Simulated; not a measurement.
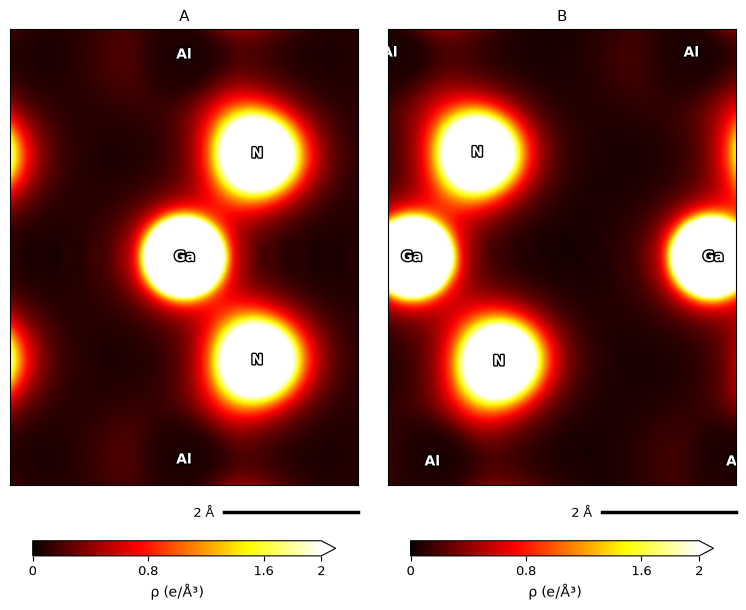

Al$_{3}$GaN$_{4}$. The valence pseudo-density of two cells that differ in size and shape, on the (101̄) plane of each (indices in the axes of the calculation cell), at one length scale and on one colour scale: B has 11.3 Å³ an atom and A 9.8.

These are results of DFT PBEsol, scalar-relativistic, plane waves, PAW, not measurements.

Core electrons are frozen (PAW), and the valence fields are smoothed inside the atomic spheres.

The larger cell:

```
Al Ga N
1.0
     4.49526   -0.16152   -0.16152
    -0.16152    4.49526   -0.16152
    -0.16152   -0.16152    4.49526
Al Ga N
3 1 4
Direct
  0.50000 0.50000 0.00000
  0.50000 0.00000 0.50000
  0.00000 0.50000 0.50000
  0.00000 0.00000 0.00000
  0.74471 0.74471 0.25529
  0.74471 0.25529 0.74471
  0.25529 0.74471 0.74471
  0.25529 0.25529 0.25529
```

The smaller cell: a = 4.275 Å, b = 4.275 Å, c = 4.275 Å, α = 90.00°, β = 90.00°, γ = 90.00°.

Q: What changes from the larger cell to the smaller?

A: From the larger cell to the smaller, the shortest Ga–N contact goes from 1.84 to 1.89 Å, and the density at its midpoint from 0.91 to 0.82 e/Å³; Al–N goes from 1.79 to 1.84 Å, and the density at its midpoint from 0.82 to 0.75 e/Å³; the pressure goes from −7 to 22 GPa; the Kohn–Sham gap goes from 2.5 eV to 3.4 eV.

Run times: of two timed runs behind this (PBEsol single point; inputs of 8 atoms), the shorter took 7 s of wall time and the longer 14 s, on 2 threads of Arm Neoverse N1. Launch command: `dft run input.yaml --threads 2 --pin off --max-ram 4096MiB --backend cpu --events-out ev --progress --plain --runs-dir out`. The hosts were shared, and the program was a development build.
